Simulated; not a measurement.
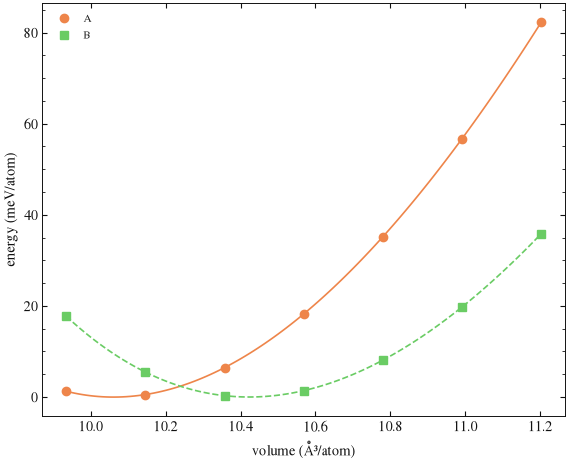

The figure compares two calculations of the energy against volume, each curve from its own zero. The first is for Ni, space group P6_3/mmc (No. 194).

The cell holds 2 atoms.

Computed with an electronic-structure code: all-electron LAPW DFT, collinear spins; energies at scaled volumes of the given cell, shape and fractions fixed, counted from the fit's minimum, third-order Birch-Murnaghan fit. Level: LDA, collinear spin.

```csv
setting,value
k mesh,12×12×7
occupations,Fermi–Dirac
smearing width,0.05 eV
potentials,"all electron LAPW, scalar relativistic"
program settings,basis error eV/atom 0.001
```

In the second, the level changes from LDA to PBEsol.

Which of A and B is the second calculation, and what did the change do?

Answer. B. The equilibrium volume rises from 10.06 to 10.42 Å³/atom (+3.6 %) and the bulk modulus falls from 251 to 226 GPa (−10 %).

For both, limits of the calculation: the atomic fractions, and in a volume scan the shape, are frozen while scaling, which makes layered, chain and framework solids too stiff.

V0 and the bulk modulus come from third-order Birch–Murnaghan fits.

Wall times with 2 atoms in the input: PBEsol equation of state, 4.2 min; LDA equation of state, 4.2 min. They ran on 2 threads of AMD EPYC 7R43 (Zen 3). This isn't a like-for-like benchmark. The hosts were shared, so the times are rough. The program was a development build.
